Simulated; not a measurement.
## Single-point calculation of TiPt (part 2 of 2)

Continued. System: TiPt (Pm-3m, 2 atoms in the cell). Method: DFT, LDA, PAW with the program's default frozen-core files, scalar-relativistic, spin-polarised; cutoff 420 eV, 10×10×10 k-mesh, Fermi–Dirac smearing of 0.08 eV, collinear spins. The structure derives from an entry of the Crystallography Open Database. It belongs to a series of runs on one base structure; here: free moments from the typed start, PAW files.

Geometry of the input (Å; fractional positions):
```
3.1920  0.0000  0.0000
0.0000  3.1920  0.0000
0.0000  0.0000  3.1920
Ti 0.5000  0.5000  0.5000
Pt 0.0000  0.0000  0.0000
```

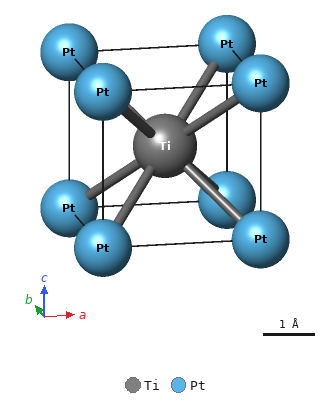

Fig. 1: The input geometry (ball-and-stick view of the cell of the calculation, seen slightly off an axis).

The program's output, continued:
```
SCF iter   1: F=—  HF=-14697.819146 eV  |F-HF|=—  |Δ(HF+E_count)|=         —  Δρ=7.47e-2 (↑7.47e-2 ↓5.02e-2)  dr2=5.76e0  dr2_m=2.55e-1  M=0.920 μB ∫|m|=0.920 μB  β_m=0.30  ethr=3.10e-3  ⟨swp⟩=4.1  Hψ=8427  notcnv=0
preconditioner: auto → none  [metal: Δε(μ)=0.002 eV  Ē_g=5.378 eV  σ=0.080 eV  W_gap=0.01  n_scr=6 (ndim 8)  ℏωp=24.4 eV  f_vac=0.000  D(μ)=3.46/eV (n_scr^D=32)  sad-step TF]
SCF iter   2: F=—  HF=-14697.025681 eV  |F-HF|=—  |Δ(HF+E_count)|=   7.93e-1  Δρ=5.42e-2 (↑5.42e-2 ↓2.04e-2)  dr2=9.49e-1  dr2_m=2.76e-1  M=0.557 μB ∫|m|=0.558 μB  β_m=0.30  ethr=3.10e-3  ⟨swp⟩=2.1  Hψ=4214  notcnv=0
SCF iter   3: F=—  HF=-14696.816581 eV  |F-HF|=—  |Δ(HF+E_count)|=   2.09e-1  Δρ=2.54e-2 (↑2.54e-2 ↓2.27e-2)  dr2=5.16e-1  dr2_m=9.26e-2  M=0.667 μB ∫|m|=0.668 μB  β_m=0.30  ethr=3.10e-3  ⟨swp⟩=2.2  Hψ=3815  notcnv=0
SCF iter   4: F=—  HF=-14696.760492 eV  |F-HF|=—  |Δ(HF+E_count)|=   5.61e-2  Δρ=1.83e-2 (↑1.65e-2 ↓1.83e-2)  dr2=1.14e-2  dr2_m=8.33e-2  M=0.512 μB ∫|m|=0.513 μB  β_m=0.30  ethr=1.72e-3  ⟨swp⟩=2.0  Hψ=3376  notcnv=0
SCF iter   5: F=—  HF=-14696.779778 eV  |F-HF|=—  |Δ(HF+E_count)|=   1.93e-2  Δρ=1.47e-2 (↑1.47e-2 ↓1.39e-2)  dr2=1.21e-2  dr2_m=5.95e-2  M=0.431 μB ∫|m|=0.432 μB  β_m=0.30  ethr=3.79e-5  ⟨swp⟩=2.0  Hψ=4478  notcnv=0
SCF iter   6: F=—  HF=-14696.786922 eV  |F-HF|=—  |Δ(HF+E_count)|=   7.14e-3  Δρ=1.15e-2 (↑1.15e-2 ↓1.12e-2)  dr2=6.54e-4  dr2_m=3.83e-2  M=0.385 μB ∫|m|=0.386 μB  β_m=0.30  ethr=3.79e-5  ⟨swp⟩=1.3  Hψ=2286  notcnv=0
SCF iter   7: F=—  HF=-14696.792732 eV  |F-HF|=—  |Δ(HF+E_count)|=   5.81e-3  Δρ=9.43e-3 (↑9.24e-3 ↓9.43e-3)  dr2=7.09e-5  dr2_m=2.60e-2  M=0.341 μB ∫|m|=0.343 μB  β_m=0.30  ethr=2.18e-6  ⟨swp⟩=1.8  Hψ=2996  notcnv=0
SCF iter   8: F=—  HF=-14696.796860 eV  |F-HF|=—  |Δ(HF+E_count)|=   4.13e-3  Δρ=7.92e-3 (↑7.92e-3 ↓7.88e-3)  dr2=1.18e-6  dr2_m=1.86e-2  M=0.299 μB ∫|m|=0.301 μB  β_m=0.30  ethr=2.36e-7  ⟨swp⟩=2.0  Hψ=3699  notcnv=0
SCF iter   9: F=—  HF=-14696.799910 eV  |F-HF|=—  |Δ(HF+E_count)|=   3.05e-3  Δρ=6.79e-3 (↑6.79e-3 ↓6.64e-3)  dr2=3.12e-5  dr2_m=1.35e-2  M=0.263 μB ∫|m|=0.265 μB  β_m=0.30  ethr=3.93e-9  ⟨swp⟩=3.1  Hψ=4645  notcnv=0
Mixer restart at iter 9: flushing history
spin-set hold released at iteration 9 (site moments contracting): the magnetisation degrees of freedom join the quasi-Newton model from the next iteration; the mixer history was flushed
SCF iter  10: F=—  HF=-14696.802184 eV  |F-HF|=—  |Δ(HF+E_count)|=   2.27e-3  Δρ=5.73e-3 (↑5.72e-3 ↓5.73e-3)  dr2=1.78e-5  dr2_m=9.76e-3  M=0.232 μB ∫|m|=0.234 μB  β_m=0.40  ethr=3.93e-9  ⟨swp⟩=2.6  Hψ=4500  notcnv=0
SCF iter  11: F=—  HF=-14696.809517 eV  |F-HF|=—  |Δ(HF+E_count)|=   7.33e-3  Δρ=4.88e-3 (↑4.88e-3 ↓2.57e-3)  dr2=1.54e-2  dr2_m=2.53e-3  M=0.120 μB ∫|m|=0.122 μB  β_m=0.40  ethr=3.93e-9  ⟨swp⟩=3.8  Hψ=6247  notcnv=0
SCF iter  12: F=—  HF=-14696.809384 eV  |F-HF|=—  |Δ(HF+E_count)|=   1.33e-4  Δρ=1.54e-3 (↑8.98e-4 ↓1.54e-3)  dr2=3.26e-4  dr2_m=4.30e-4  M=0.043 μB ∫|m|=0.050 μB  β_m=0.70  ethr=3.93e-9  ⟨swp⟩=3.8  Hψ=6465  notcnv=0
SCF iter  13: F=—  HF=-14696.809662 eV  |F-HF|=—  |Δ(HF+E_count)|=   2.78e-4  Δρ=7.17e-4 (↑5.78e-4 ↓7.17e-4)  dr2=1.66e-5  dr2_m=1.24e-4  M=0.025 μB ∫|m|=0.029 μB  β_m=0.85  ethr=3.93e-9  ⟨swp⟩=3.0  Hψ=4883  notcnv=0
SCF iter  14: F=—  HF=-14696.809816 eV  |F-HF|=—  |Δ(HF+E_count)|=   1.53e-4  Δρ=2.25e-4 (↑2.21e-4 ↓2.25e-4)  dr2=5.50e-5  dr2_m=1.45e-6  M=0.002 μB ∫|m|=0.003 μB  β_m=0.64  ethr=3.93e-9  ⟨swp⟩=3.0  Hψ=4932  notcnv=0
SCF iter  15: F=—  HF=-14696.809797 eV  |F-HF|=—  |Δ(HF+E_count)|=   1.83e-5  Δρ=3.80e-5 (↑3.21e-5 ↓3.80e-5)  dr2=9.83e-8  dr2_m=3.55e-7  M=-0.000 μB ∫|m|=0.000 μB  β_m=0.82  ethr=3.33e-10  ⟨swp⟩=6.5  Hψ=15979  notcnv=0
iter 16 did not close the SCF: its close was put off for a magnetic moment that had not settled (scf_convergence_deferred on its scf_iter line)
SCF iter  16: F=-14696.809797 eV  HF=-14696.809797 eV  |F-HF|=1.97e-8  |Δ(HF+E_count)|=   2.43e-7  Δρ=6.13e-6 (↑4.64e-6 ↓6.13e-6)  dr2=2.37e-8  dr2_m=5.44e-9  M=-0.000 μB ∫|m|=0.000 μB  β_m=0.91  ethr=3.28e-10  ⟨swp⟩=6.8  Hψ=11263  notcnv=0
iter 17 did not close the SCF: its close was put off for a magnetic moment that had not settled (scf_convergence_deferred on its scf_iter line)
SCF iter  17: F=-14696.809797 eV  HF=-14696.809797 eV  |F-HF|=2.75e-10  |Δ(HF+E_count)|=   1.72e-9  Δρ=6.85e-7 (↑3.40e-7 ↓6.85e-7)  dr2=3.08e-10  dr2_m=3.69e-11  M=-0.000 μB ∫|m|=0.000 μB  β_m=0.96  ethr=7.90e-11  ⟨swp⟩=4.6  Hψ=10498  notcnv=0
SCF iter  18: F=-14696.809797 eV  HF=-14696.809797 eV  |F-HF|=1.82e-12  |Δ(HF+E_count)|=  9.09e-12  Δρ=3.69e-8 (↑3.69e-8 ↓2.95e-8)  dr2=1.95e-13  dr2_m=2.45e-13  M=-0.000 μB ∫|m|=0.000 μB  ethr=1.03e-12  ⟨swp⟩=3.4  Hψ=9266  notcnv=0
WARN: the starting moments were not kept: the SCF closed with an absolute magnetisation of 1.3e-6 μB, where they sum to 1.6 μB in size (2 sites). That is at most 0.1 of that sum. Measured as dr2_m measures the in/out step, that magnetisation stands 7.3e-13 eV from none, at or under the dr2_threshold of 1.0e-7 eV: it is no larger than a step whose dr2_m would equal this threshold. The system may hold no moment; this SCF shows only that its start led to no more than that. To try another start: raise the starting moments (crystal.atoms[].spin, magnetization.per_species, magnetization.initial_magnetization, or on a non-collinear deck that types none of these the spinor_matrix: blocks that start its atoms; where the total moment is fixed, keep their sum and leave initial_magnetization as it is; typed ones take the place of any that the run laid by itself, positive ones on a crystal's lanthanoids without a Hubbard term where scf.initial_density.shell_occupations: [] is typed) or, if the notice of its spin-set hold's release reads "site moments contracting" or "site moments show no strong build", lengthen the hold (scf.mixing.spin_hold: { on: { confirm: 4 } }). Each may lead to a state that holds a moment. A second SCF, from the converged charge density, with the starting moments and any scf.initial_density.shell_occupations laid on it anew, would have followed, and was not run: the deck does not ask for one (magnetization.retry_lost_moments is false, the default). To let it run, set magnetization.retry_lost_moments: true and run the deck again, where that key's refused combinations let it; where memory then withholds it, that run's warning says so.
SCF 1 converged in 18 iterations: F = -14696.809797 eV  dr2 = 1.95e-13
  greatest PAW one-centre occupation: 1.000 electrons in one spin orbital (limit 2), on the Pt atom at site 1 (counted from 0), in its partial waves of l = 0
SCF converged after 18 iterations
Magnetization: -0.0000 μB (15.0000 up, 15.0000 down)
Absolute magnetization: 0.0000 μB (∫|ρ↑−ρ↓|, with the PAW one-centre terms)
Spin contamination: 0.0000 ħ² per cell (⟨S²⟩ above its minimum at these occupations)
Per-site moments (μB) at R_I (Å): [(-1.0470331350099517e-6, 1.1402956491629703), (-8.807379611393977e-8, 1.1402956491629703)]
Free energy (F): -14696.809797 eV
Harris-Foulkes:  -14696.809797 eV  (|F-HF|=1.82e-12)
Internal energy: -14696.750490 eV  (E = F + TS)
E sigma→0 (E₀):  -14696.780144 eV
Entropy (-TS):   -0.059307 eV (-29.654 meV/atom)
Fermi energy:    17.977676 eV
--- Per-component energies (eV) ---
  E_band       = -340.871559
  E_kinetic    = 909.135866
  E_local      = -2451.508480  (includes V_loc(G=0)·N_el)
  E_nonlocal   = 216.955317
  E_hartree    = 937.819781
  E_xc         = -357.469264
  E_vxc        = -424.898575  (∫ρ·V_xc dr)
  E_paw        = -10175.969282  (= ΣΔE_a)
  E_vpaw       = -466.195519  (= ΣTr[D̂ρ^β])
  E_aug_tail   = 0.000276  (compensation charges beyond the density's cutoff)
  E_ewald      = -3776.504524
  E_core_change = 0.789820  (= ΣΔE_core)
  E_smearing   = -0.059307  (= −TS)
  E_closure    = -0.000000  (closes the sum)
  Σ components = -14696.809797   (vs F -14696.809797, Δ=0.00e0)
--- Forces (eV/Å), atoms counted from 1 ---
  atom   1  Ti    -0.00000000     0.00000000     0.00000000
  atom   2  Pt    -0.00000000     0.00000000    -0.00000000
  max |Σ_I F_I| component: 8.41e-30 eV/Å
--- Stress (GPa, compression-positive) ---
      -13.298434       0.000000       0.000000
        0.000000     -13.298434       0.000000
        0.000000       0.000000     -13.298434
  P = ⅓ Tr σ = -13.2984 GPa (-132.984 kbar)
--- Band table (eV; the first three rows and the last of 112) ---
  k-point 0 ↑: bands = ["-80.8834", "-39.0493", "-34.9708", "-34.9708", "-34.9708", "-15.5121", "-15.5121", "-15.5121", "9.4003", "12.4610", "12.4610", "15.0438", "15.0438", "15.0438", "18.6037", "18.6037", "20.1800", "20.1800", "20.1800", "25.4212"]
  k-point 1 ↑: bands = ["-80.8833", "-39.0484", "-34.9748", "-34.9704", "-34.9704", "-15.5281", "-15.5115", "-15.5115", "9.5885", "12.5346", "12.5819", "15.0041", "15.0041", "15.0891", "18.4677", "18.6484", "19.8852", "19.8852", "20.1042", "24.5806"]
  k-point 2 ↑: bands = ["-80.8829", "-39.0462", "-34.9853", "-34.9693", "-34.9693", "-15.5697", "-15.5099", "-15.5099", "10.1243", "12.7425", "12.9176", "14.9030", "14.9030", "15.2138", "18.0984", "18.7215", "19.2695", "19.2695", "19.9004", "22.8943"]
  k-point 55 ↓: bands = ["-80.8797", "-39.0083", "-35.0111", "-35.0111", "-35.0111", "-15.6409", "-15.6409", "-15.6409", "13.3373", "13.3373", "13.3373", "16.0602", "16.0602", "16.0602", "16.5972", "16.5972", "20.1408", "20.1408", "21.7528", "26.1606"]
--- Löwdin populations: 2 sites ---
  site symbol       q [e]    m [muB]
     0     Ti     11.7124    -0.0000
     1     Pt     17.9848    -0.0000
  spilling = 0.010091 (of n_electrons = 30.000000)
```

File v_z.tsv:
```
# z_ang	v_es[eV]	v_tot_up[eV]	v_tot_dn[eV]
# format = dft-planar-average/11
# xc	lda
# density_cutoff_ev	1680
# datasets	Ti=:simpson_from_first_knot:soft:shift=-1856575	Pt=:simpson_from_first_knot:soft:shift=-1952590
# lattice	3.192000000	0.000000000	0.000000000
# lattice	0.000000000	3.192000000	0.000000000
# lattice	0.000000000	0.000000000	3.192000000
# sites	2
# site	22	1.596000000	1.596000000	1.596000000
# site	78	0.000000000	0.000000000	0.000000000
0.000000	2.823106e0	-1.166707e1	-1.166707e1
0.133000	3.243698e0	-1.113146e1	-1.113146e1
0.266000	4.451619e0	-9.585407e0	-9.585407e0
0.399000	6.276934e0	-7.239086e0	-7.239086e0
0.532000	8.446867e0	-4.463682e0	-4.463683e0
0.665000	1.043827e1	-1.921100e0	-1.921100e0
0.798000	1.165504e1	-3.242414e-1	-3.242418e-1
0.931000	1.186137e1	4.995641e-2	4.995593e-2
1.064000	1.125763e1	-5.582062e-1	-5.582068e-1
1.197000	1.037722e1	-1.527106e0	-1.527106e0
1.330000	9.598478e0	-2.395316e0	-2.395317e0
1.463000	9.073964e0	-2.970950e0	-2.970951e0
1.596000	8.889157e0	-3.170084e0	-3.170085e0
1.729000	9.073964e0	-2.970950e0	-2.970951e0
1.862000	9.598478e0	-2.395316e0	-2.395317e0
1.995000	1.037722e1	-1.527106e0	-1.527106e0
2.128000	1.125763e1	-5.582062e-1	-5.582068e-1
2.261000	1.186137e1	4.995641e-2	4.995593e-2
2.394000	1.165504e1	-3.242414e-1	-3.242418e-1
2.527000	1.043827e1	-1.921100e0	-1.921100e0
2.660000	8.446867e0	-4.463682e0	-4.463683e0
2.793000	6.276934e0	-7.239086e0	-7.239086e0
2.926000	4.451619e0	-9.585407e0	-9.585407e0
3.059000	3.243698e0	-1.113146e1	-1.113146e1
```

Results in brief:

| quantity | value |
| --- | --- |
| outcome | converged |
| space group (tolerance 0.01 Å) | Pm-3m (221) |
| electrons treated | 30 |
| free energy | −14696.8098 eV |
| Fermi energy | 17.978 eV |
| net moment of the cell | 0.00 μB |
| integrated absolute moment | 0.00 μB |
| pressure | −13.30 GPa |
| electronic character | metal |
| largest force (length of the vector) | under 0.001 eV/Å |
| hardware | 1 thread of Arm Neoverse V1, 24 GiB of memory available, shared host |
| wall time | 10 s |
| peak memory | 0.33 GiB |

Notes:

Warnings of the run: starting moments were lost or changed. Spin–orbit coupling is left out, which matters for Pt. The cell is under a tension of 13.3 GPa at this level, so it is not at its volume of zero pressure.
